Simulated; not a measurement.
## Ti$_{9}$RuO$_{20}$ (charge +1): geometry relaxation (part 3 of 3)

Ti$_{9}$RuO$_{20}$ (defect cell, 30 atoms in the cell, total charge +1); DFT PBE+U, scalar-relativistic, plane waves, PAW, Ueff = 4 eV on Ti d, spin-polarised; cutoff 420 eV, 2×2×2 k-mesh, Gaussian smearing of 0.01 eV, collinear spins. The structure derives from a Materials Project entry. It belongs to a series of runs on one base structure; here: Ru on a Ti site (a), charge +1, atoms relaxed at the host's cell, started again with a moment of 1 μB.

File populations.tsv, continued
```
6	Ti	0_4S	-	0.220161	0.219589
6	Ti	1_3P	-	2.993408	2.993389
6	Ti	2_3D	-	1.041586	1.038494
7	Ti	0_3S	-	0.967552	0.967513
7	Ti	0_4S	-	0.219723	0.217488
7	Ti	1_3P	-	2.993287	2.993181
7	Ti	2_3D	-	1.046448	1.028522
8	Ti	0_3S	-	0.967552	0.967513
8	Ti	0_4S	-	0.219723	0.217488
8	Ti	1_3P	-	2.993287	2.993181
8	Ti	2_3D	-	1.046448	1.028522
9	Ti	0_3S	-	0.967552	0.967513
9	Ti	0_4S	-	0.219723	0.217488
9	Ti	1_3P	-	2.993287	2.993181
9	Ti	2_3D	-	1.046448	1.028522
10	O	0_2S	-	0.879463	0.878809
10	O	1_2P	-	2.467972	2.463516
11	O	0_2S	-	0.879034	0.878924
11	O	1_2P	-	2.469048	2.465956
12	O	0_2S	-	0.888066	0.883858
12	O	1_2P	-	2.516733	2.382779
13	O	0_2S	-	0.879463	0.878809
13	O	1_2P	-	2.467972	2.463516
14	O	0_2S	-	0.888066	0.883858
14	O	1_2P	-	2.516733	2.382779
15	O	0_2S	-	0.889278	0.886908
15	O	1_2P	-	2.516531	2.367189
16	O	0_2S	-	0.879584	0.879539
16	O	1_2P	-	2.467913	2.464829
17	O	0_2S	-	0.879603	0.879473
17	O	1_2P	-	2.470053	2.467585
18	O	0_2S	-	0.879603	0.879473
18	O	1_2P	-	2.470053	2.467585
19	O	0_2S	-	0.879584	0.879539
19	O	1_2P	-	2.467913	2.464829
20	O	0_2S	-	0.888066	0.883858
20	O	1_2P	-	2.516733	2.382779
21	O	0_2S	-	0.879034	0.878924
21	O	1_2P	-	2.469048	2.465956
22	O	0_2S	-	0.879463	0.878809
22	O	1_2P	-	2.467972	2.463516
23	O	0_2S	-	0.888066	0.883858
23	O	1_2P	-	2.516733	2.382779
24	O	0_2S	-	0.879463	0.878809
24	O	1_2P	-	2.467972	2.463516
25	O	0_2S	-	0.879584	0.879539
25	O	1_2P	-	2.467913	2.464829
26	O	0_2S	-	0.879584	0.879539
26	O	1_2P	-	2.467913	2.464829
27	O	0_2S	-	0.889278	0.886908
27	O	1_2P	-	2.516531	2.367189
28	O	0_2S	-	0.879603	0.879473
28	O	1_2P	-	2.470053	2.467585
29	O	0_2S	-	0.879603	0.879473
29	O	1_2P	-	2.470053	2.467585
```

Trajectory as extended XYZ (Å, eV, eV/Å), 2 frames, from step=1 to step=2
```
30
Lattice="1.9090 5.7270 -4.8876 -5.7270 1.9090 4.8876 5.7270 -1.9090 4.8876" Properties=species:S:1:pos:R:3:forces:R:3 step=1 energy=-39738.15210
Ru    1.9090    5.7270   -4.8876    0.0000   0.0000   0.0000
Ti   -1.8832    1.9172    4.9153    0.0084  -0.0096  -0.0081
Ti   -0.0082    3.8439   -0.0278    0.0096   0.0084   0.0081
Ti    1.9172    1.8832    4.8598   -0.0096  -0.0084   0.0081
Ti    3.7921    3.8098    0.0278   -0.0084   0.0096  -0.0081
Ti    0.0022    1.9477    2.4513   -0.0007   0.0059  -0.0011
Ti    3.8180    1.9090    2.4438    0.0000   0.0000   0.0000
Ti   -0.0387    5.7292    2.4362   -0.0059  -0.0007   0.0011
Ti    1.9068    3.7793   -2.4362    0.0007  -0.0059  -0.0011
Ti    1.9477   -0.0022    7.3238    0.0059   0.0007   0.0011
O    -0.0019    1.9058    4.4355    0.0038   0.0040   0.0043
O     3.8180    1.9090    4.4426    0.0000   0.0000  -0.0041
O     5.7254    3.8154   -0.3944   -0.0052  -0.0031  -0.0052
O     1.9109    3.8212   -0.4521   -0.0038  -0.0040   0.0043
O    -3.8164    1.9116    4.4932    0.0052   0.0031  -0.0052
O     1.9090    5.7270   -2.9252    0.0000   0.0000   0.0009
O     3.8473   -0.0061    2.0171    0.0024   0.0059   0.0030
O     0.0048    3.8056    1.9952    0.0024  -0.0029  -0.0014
O    -3.8228    3.8304    1.9952   -0.0024   0.0029  -0.0014
O     3.7887    3.8241    2.0171   -0.0024  -0.0059   0.0030
O    -0.0026    1.9106    0.3944   -0.0031   0.0052   0.0052
O     3.8180    1.9090    0.4449    0.0000   0.0000   0.0041
O     0.0032    5.7251    0.4521   -0.0040   0.0038  -0.0043
O     1.9116    3.8164    5.2819    0.0031  -0.0052   0.0052
O     1.9058    0.0019    5.3396    0.0040  -0.0038  -0.0043
O     1.9029    1.8797    2.8705    0.0059  -0.0024  -0.0030
O     5.7331    1.9383    2.8705   -0.0059   0.0024  -0.0030
O     0.0000    0.0000    7.8128    0.0000   0.0000  -0.0009
O    -1.8966    5.7318    2.8923    0.0029   0.0024   0.0014
O    -1.9214    1.9042    2.8923   -0.0029  -0.0024   0.0014
30
Lattice="1.9090 5.7270 -4.8876 -5.7270 1.9090 4.8876 5.7270 -1.9090 4.8876" Properties=species:S:1:pos:R:3:forces:R:3 step=2 energy=-39738.15210
Ru    1.9090    5.7270   -4.8876    0.0000   0.0000   0.0000
Ti   -1.8832    1.9172    4.9153    0.0085  -0.0096  -0.0080
Ti   -0.0082    3.8439   -0.0278    0.0096   0.0085   0.0080
Ti    1.9172    1.8832    4.8598   -0.0096  -0.0085   0.0080
Ti    3.7921    3.8098    0.0278   -0.0085   0.0096  -0.0080
Ti    0.0022    1.9477    2.4513   -0.0006   0.0063  -0.0010
Ti    3.8180    1.9090    2.4438    0.0000   0.0000   0.0000
Ti   -0.0387    5.7292    2.4362   -0.0063  -0.0006   0.0010
Ti    1.9068    3.7793   -2.4362    0.0006  -0.0063  -0.0010
Ti    1.9477   -0.0022    7.3238    0.0063   0.0006   0.0010
O    -0.0019    1.9058    4.4355    0.0038   0.0040   0.0043
O     3.8180    1.9090    4.4426    0.0000   0.0000  -0.0040
O     5.7254    3.8154   -0.3944   -0.0052  -0.0031  -0.0051
O     1.9109    3.8212   -0.4521   -0.0038  -0.0040   0.0043
O    -3.8164    1.9116    4.4932    0.0052   0.0031  -0.0051
O     1.9090    5.7270   -2.9252    0.0000   0.0000   0.0012
O     3.8473   -0.0061    2.0171    0.0024   0.0057   0.0031
O     0.0048    3.8056    1.9952    0.0025  -0.0029  -0.0013
O    -3.8228    3.8304    1.9952   -0.0025   0.0029  -0.0013
O     3.7887    3.8241    2.0171   -0.0024  -0.0057   0.0031
O    -0.0026    1.9106    0.3944   -0.0031   0.0052   0.0051
O     3.8180    1.9090    0.4449    0.0000   0.0000   0.0040
O     0.0032    5.7251    0.4521   -0.0040   0.0038  -0.0043
O     1.9116    3.8164    5.2819    0.0031  -0.0052   0.0051
O     1.9058    0.0019    5.3396    0.0040  -0.0038  -0.0043
O     1.9029    1.8797    2.8705    0.0057  -0.0024  -0.0031
O     5.7331    1.9383    2.8705   -0.0057   0.0024  -0.0031
O     0.0000    0.0000    7.8128    0.0000   0.0000  -0.0012
O    -1.8966    5.7318    2.8923    0.0029   0.0025   0.0013
O    -1.9214    1.9042    2.8923   -0.0029  -0.0025   0.0013
```

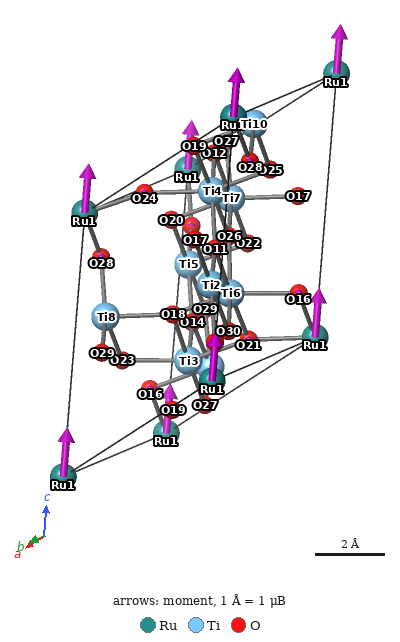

*Magnetic moments of the sites as pink arrows (ball-and-stick view of the cell of the calculation, seen at an oblique angle; atoms are numbered from 1 in the order of the input); small moments hardly show. The run is collinear, so the axis drawn is arbitrary.*

Site moments: Ru1 (1.47 μB); O16, O28 (0.12 μB); O13, O15, O21, O24 (0.11 μB). They are counted near the atoms and needn't add up to the moment of the cell.

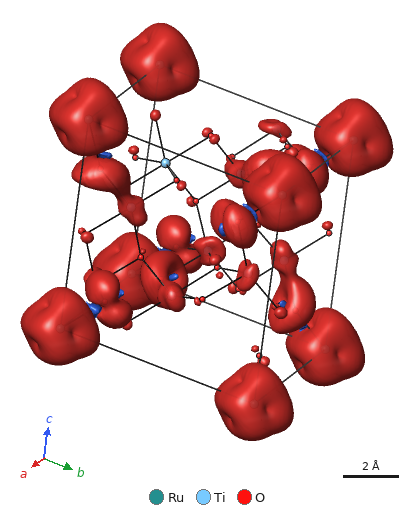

*Isosurfaces of the spin density at +0.008 (red) and −0.008 e/Å³ (blue), seen slightly off an axis. Sticks mark near contacts. The outline is the calculation cell.*

The largest spin moments sit on Ru: +1.5 μB in one cell of 30 atoms: a single local moment. The cell of the calculation (30 atoms) carries 3.0 μB net. In a PAW calculation such maps are meaningful between the atoms, not at the nuclei.

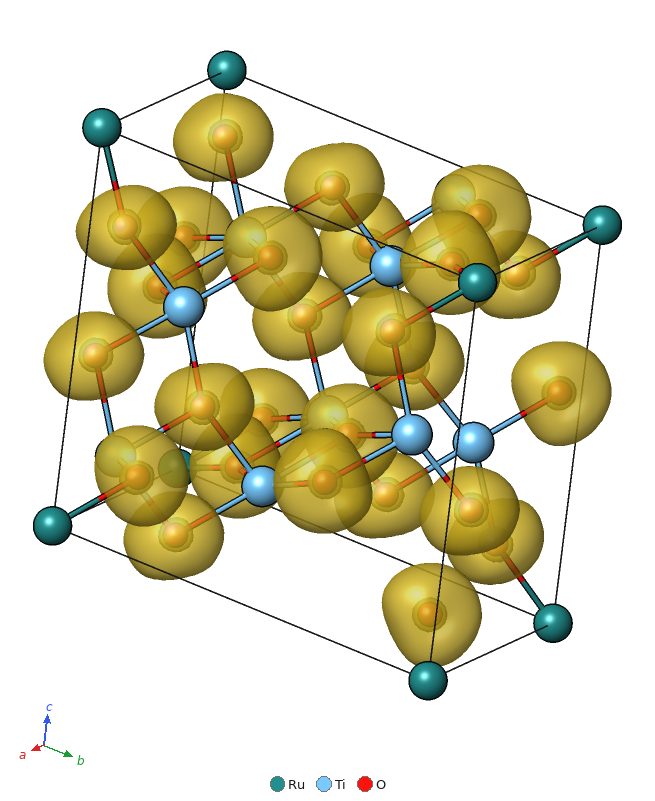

*Isosurface of the ELF at 0.65 (yellow), seen slightly off an axis. Core shells and regions of very low density are left out. Sticks mark near contacts. The outline is the calculation cell.*

Along the contacts the grid gives the following. Ti–O (1.91 Å): the ELF is about 0.25 at the midpoint. Ru–O (1.95 Å): the ELF peaks at about 0.80 in the valence shell of O, 0.6 Å from its nucleus, and drops to about 0.20 between the two atoms.

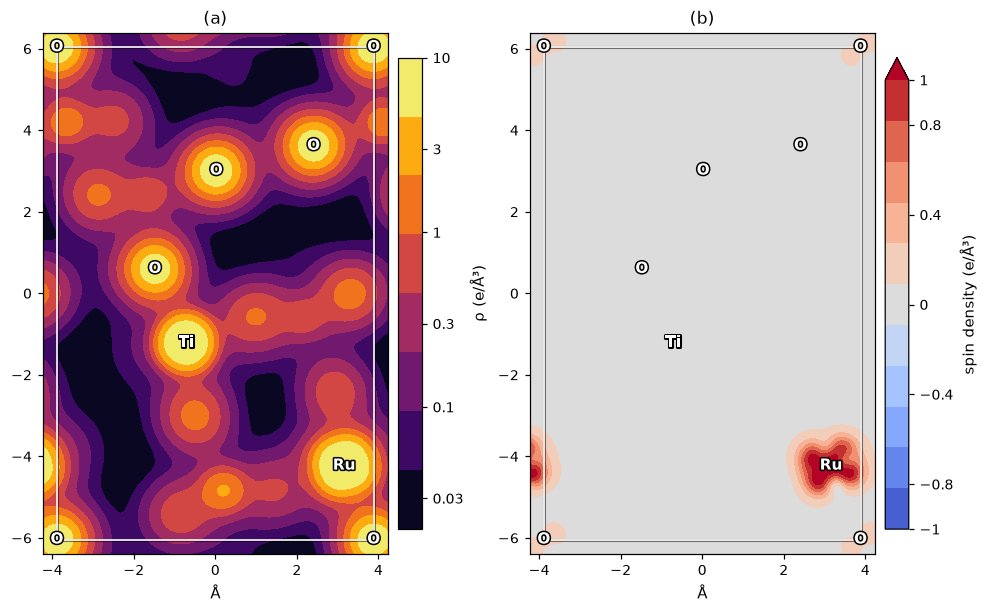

*(a) valence pseudo-density; (b) spin density on the (011) plane of the calculation cell.*

Ru–O (1.95 Å): ρ at the midpoint is about 0.95 e/Å³. Ti–O (1.96 Å): ρ is about 0.69 e/Å³ halfway. Away from the nuclei the density in this plane falls to 0.01 e/Å³ at its lowest. The largest spin moments sit on Ru: +1.5 μB in one cell of 30 atoms: a single local moment. The cell of the calculation (30 atoms) carries 3.0 μB net.

Key numbers

```tsv
quantity	value
outcome	converged
electrons treated	243
free energy	−39738.1521 eV
Fermi energy	8.401 eV
gap on the k-point mesh	0.85 eV
net moment of the cell	3.00 μB
integrated absolute moment	3.10 μB
final volume	356.23 Å³
largest force (length of the vector) at the end	0.015 eV/Å
wall time	12 s (CPU time 44 s)
peak memory	1.5 GiB
```

Notes

The electronic state found may not be the lowest one. The cell is charged and computed with a neutralising background, so its energy and pressure depend on the cell and aren't those of a real crystal.

Hardware used: 4 threads of AMD EPYC 9R45 (Zen 5). The machine was shared with other jobs. The program was a development build.
